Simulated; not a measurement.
# Calculations on HfSiSe

### Relaxation

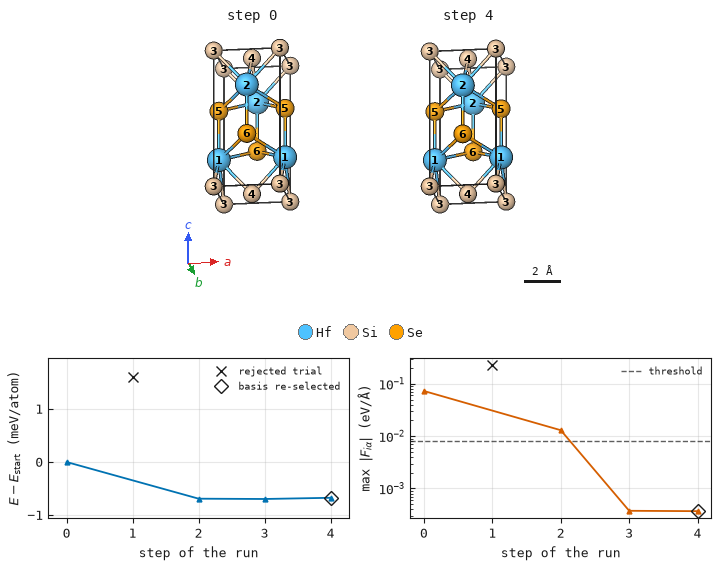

First and last geometry of a relaxation of crystalline HfSiSe (set up in P4/nmm), with the history of the run. A ball-and-stick model of the cell of the calculation, seen from a free direction.

Case: biaxial strain in the a-b plane of +6.0 %; c and atoms relaxed.

Method: DFT PBEsol, scalar-relativistic, plane waves, PAW. Settings: plane-wave cutoff 420 eV; k-point mesh 10 × 10 × 4; occupations gaussian; smearing width 0.1 eV; no spin polarisation; cell relaxed at fixed a, b, gamma; force threshold 0.008 eV/Å; at most 40 steps.

### What do the curves and the structures tell?

It converged. The energy falls by 0.7 meV per atom in 2 accepted moves (4 points after the start). Largest force component: 0.073 eV/Å at the start, 0.00037 eV/Å at the end. Pressure: −8.55 GPa at the start and −7.87 GPa at the end. The line search rejected the trial step at point 1 of the run, counted from 0. At 1 point the geometry stayed and the basis and grid were re-selected for the new cell (energy shift of less than 0.05 meV per atom at most each time). The largest moves relative to the cell, 0.008 Å, are those of Hf1 and Hf2. Hf1 goes along +c. By element the largest moves are Hf 0.008 Å, Se 0.005 Å. Si stays in place. The volume changes by −0.7 %, with a = b unchanged at 3.787 Å, c 7.976 → 7.924 Å (−0.7 %). Some distances before and after: Hf1–Se5 2.872 → 2.851 Å, Hf1–Se6 2.843 → 2.836 Å. The space group stays P4/nmm (No. 129). The run took 2.8 min on 1 thread of Arm Neoverse V2, on a shared host, peak memory 0.6 GiB.

| step | E − E(0), meV/atom | largest force component, eV/Å | pressure, GPa | volume, Å³/atom | note |
| --- | --- | --- | --- | --- | --- |
| 0 | 0.00 | 0.0730 | -8.55 | 19.066 |  |
| 1 | 1.60 | 0.2289 | -6.78 | 18.757 | rejected |
| 2 | -0.69 | 0.0130 | -7.90 | 18.948 |  |
| 3 | -0.70 | 0.0004 | -7.87 | 18.942 |  |
| 4 | -0.67 | 0.0004 | -7.87 | 18.942 | same geometry, new basis |

### Relaxation

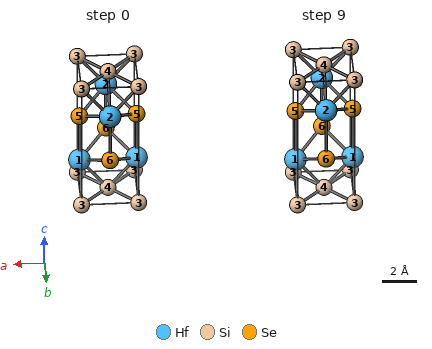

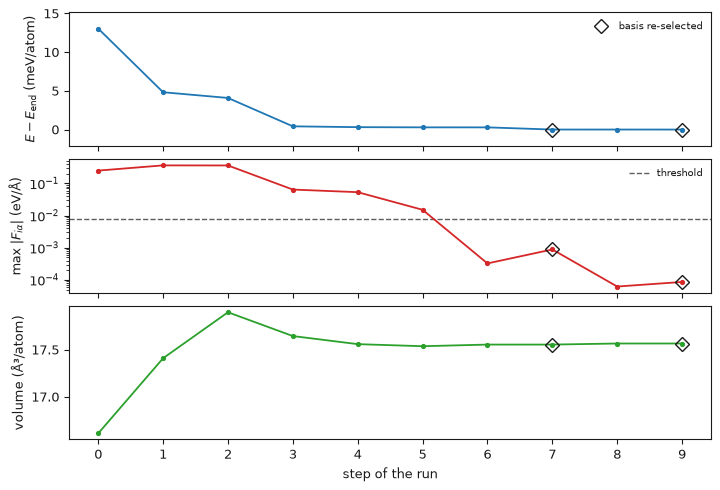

First and last geometry of a relaxation of a crystal of HfSiSe (set up in P4/nmm), with the history of the run. Style: ball-and-stick. Shown: the cell of the calculation, from a free direction.

Case: biaxial strain in the a-b plane of -4.0 %; c and atoms relaxed.

Theory: DFT PBEsol, scalar-relativistic, plane waves, PAW. (plane-wave cutoff 420 eV; k-point mesh 10 × 10 × 4; occupations gaussian; smearing width 0.1 eV; no spin polarisation; cell relaxed at fixed a, b, gamma; force threshold 0.008 eV/Å; at most 40 steps)

What do the curves and the structures tell?

Answer. It converged. The largest moves relative to the cell, 0.087 Å, are those of Hf1 and Hf2. Hf1 goes along −c. By element the largest moves are Hf 0.087 Å, Se 0.069 Å. Si stays in place. The volume changes by +5.7 %, with a = b unchanged at 3.430 Å, c 8.473 → 8.959 Å (+5.7 %). Some distances before and after: Hf1–Se5 3.192 → 3.531 Å, Hf1–Se6 2.650 → 2.684 Å, Hf1–Si3 2.716 → 2.742 Å. Bond angles that change, for instance: Hf1–Se6–Hf1 132.4° → 129.3°. The space group stays P4/nmm (No. 129). After 7 accepted moves (9 points after the start) the energy has fallen by 13.0 meV per atom. Largest force component: 0.25 eV/Å at the start, under 0.0001 eV/Å at the end. Pressure: 10.71 GPa at the start and 5.29 GPa at the end. The SCF was repeated twice at an unchanged geometry on a basis and grid sized afresh for the cell, which shifted the energy by 0.3 meV per atom at most.

### Series

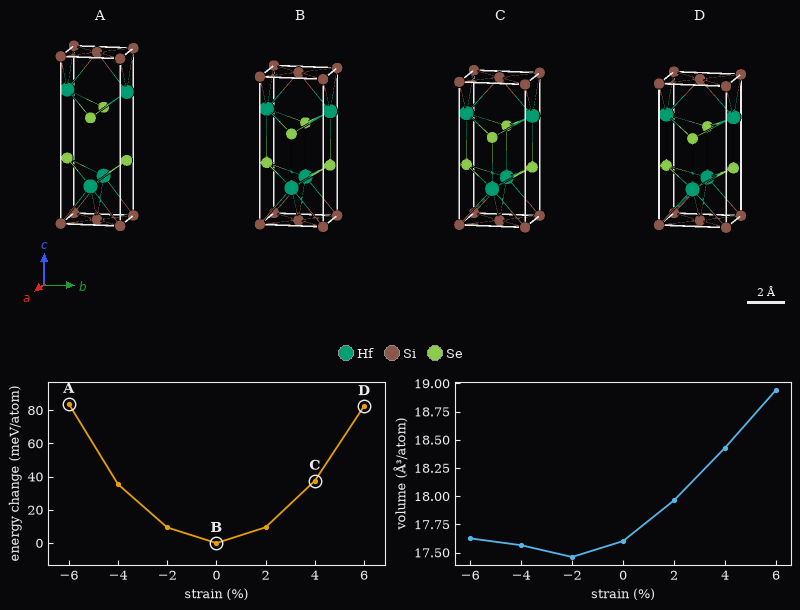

Members of a series of calculations on crystalline HfSiSe (set up in P4/nmm), marked on the first curve. Style: ball-and-stick. Shown: the cell of the calculation, slightly off an axis.

Method: DFT PBEsol, scalar-relativistic, plane waves, PAW. Set-up: plane-wave cutoff 420 eV; k-point mesh 10 × 10 × 4; occupations gaussian; smearing width 0.1 eV; no spin polarisation.

Describe the series.

Biaxial strain in the a–b plane, c and atoms relaxed. A (strain −6.0 %): energy change 83.8 meV/atom, volume 17.63 Å³ per atom. B (strain 0.0 %): energy change 0.0 meV/atom, volume 17.60 Å³ per atom. C (strain 4.0 %): energy change 37.5 meV/atom, volume 18.43 Å³ per atom. D (strain 6.0 %): energy change 82.4 meV/atom, volume 18.94 Å³ per atom. The rest compares A with D. Cell: a = b 3.358 → 3.787 Å (+12.8 %), c 9.377 → 7.924 Å (−15.5 %). Volume +7.5 %. Among the bonded contacts that change: Hf–Se 3.837 → 2.851 Å, Si–Si 2.375 → 2.678 Å, Hf–Se 2.670 → 2.836 Å. New contacts form: Hf–Se (3.84 → 2.85 Å).
